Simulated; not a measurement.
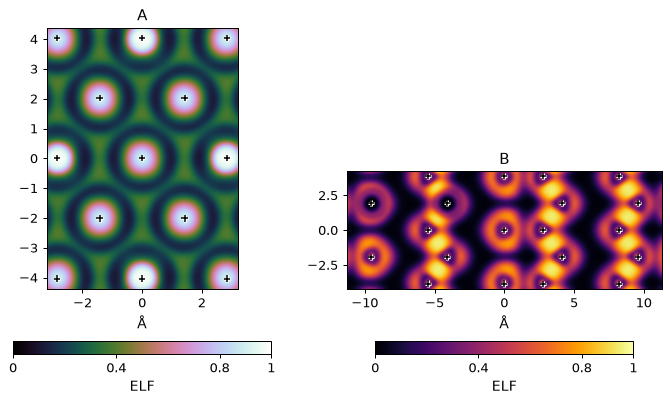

The electron localisation function of 2 systems, each on a plane through atoms (crosses mark nuclei in the plane).

All numbers below come from DFT r2SCAN, scalar-relativistic, plane waves, PAW.

System 1: Si7Ge, the (101̄) plane of the conventional cell. Space group C2; a cell that goes back to a database of computed crystals (as listed there, or changed since), not necessarily the ambient phase; not relaxed (largest force 0.9 eV/Å).

```
Si Ge
1.0
     0.00000   -5.46797    0.00000
   -21.87187    0.00000    0.00000
     0.00000    0.00000   -5.46797
Si Ge
28 4
Direct
  0.24757 0.46844 0.74757
  0.74757 0.96844 0.74757
  0.24757 0.21844 0.74757
  0.74757 0.71844 0.74757
  0.00000 0.03155 0.50000
  0.50000 0.53155 0.50000
  0.00000 0.28155 0.50000
  0.50000 0.78155 0.50000
  0.00000 0.40655 0.00000
  0.50000 0.90655 0.00000
  0.00000 0.15655 0.00000
  0.50000 0.65655 0.00000
  0.00000 0.90655 0.50000
  0.50000 0.40655 0.50000
  0.00000 0.65655 0.50000
  0.50000 0.15655 0.50000
  0.24757 0.34466 0.25243
  0.74757 0.84466 0.25243
  0.24757 0.09466 0.25243
  0.74757 0.59466 0.25243
  0.25243 0.84466 0.74757
  0.75243 0.34466 0.74757
  0.25243 0.59466 0.74757
  0.75243 0.09466 0.74757
  0.25243 0.96844 0.25243
  0.75243 0.46844 0.25243
  0.25243 0.71844 0.25243
  0.75243 0.21844 0.25243
  0.00000 0.53155 0.00000
  0.50000 0.03155 0.00000
  0.00000 0.78155 0.00000
  0.50000 0.28155 0.00000
```

System 2: Fe7Co, the (11̄0) plane of the conventional cell. Space group Im-3m; a cell that goes back to a database of computed crystals (as listed there, or changed since), not necessarily the ambient phase; spin-polarised.

```
Fe Co
1.0
     5.70113    0.00000    0.00000
     0.00000    5.70113    0.00000
     0.00000    0.00000    5.70113
Fe Co
14 2
Direct
  0.50000 0.00000 0.00000
  0.00000 0.50000 0.50000
  0.00000 0.00000 0.50000
  0.50000 0.50000 0.00000
  0.00000 0.50000 0.00000
  0.50000 0.00000 0.50000
  0.25000 0.25000 0.75000
  0.75000 0.75000 0.25000
  0.25000 0.75000 0.25000
  0.75000 0.25000 0.75000
  0.75000 0.25000 0.25000
  0.25000 0.75000 0.75000
  0.25000 0.25000 0.25000
  0.75000 0.75000 0.75000
  0.00000 0.00000 0.00000
  0.50000 0.50000 0.50000
```

Match each panel to its system.

Panel A is system 2, Fe7Co: the plane holds Fe and Co. Fe–Fe (2.47 Å): the ELF is about 0.25 at the midpoint; no localised pair shows between them. Panel B is system 1, Si7Ge: the plane holds Si and Ge. Si–Si (2.36 Å): the ELF peaks at about 0.95 between the atoms.

Wall-clock times: r2SCAN single point (16 atoms), 63 s on 2 threads of Intel Xeon 6975P-C (Granite Rapids); r2SCAN cell relaxation (8 atoms), 7 min on 2 threads of AMD EPYC 7R43 (Zen 3). Launch command: `dft run input.yaml --threads 2 --pin off --max-ram 5120MiB --backend cpu --events-out ev --progress --plain --runs-dir out`. The times give a sense of scale, and aren't a controlled comparison. The hosts were shared, so the times are rough. The program was a development build.
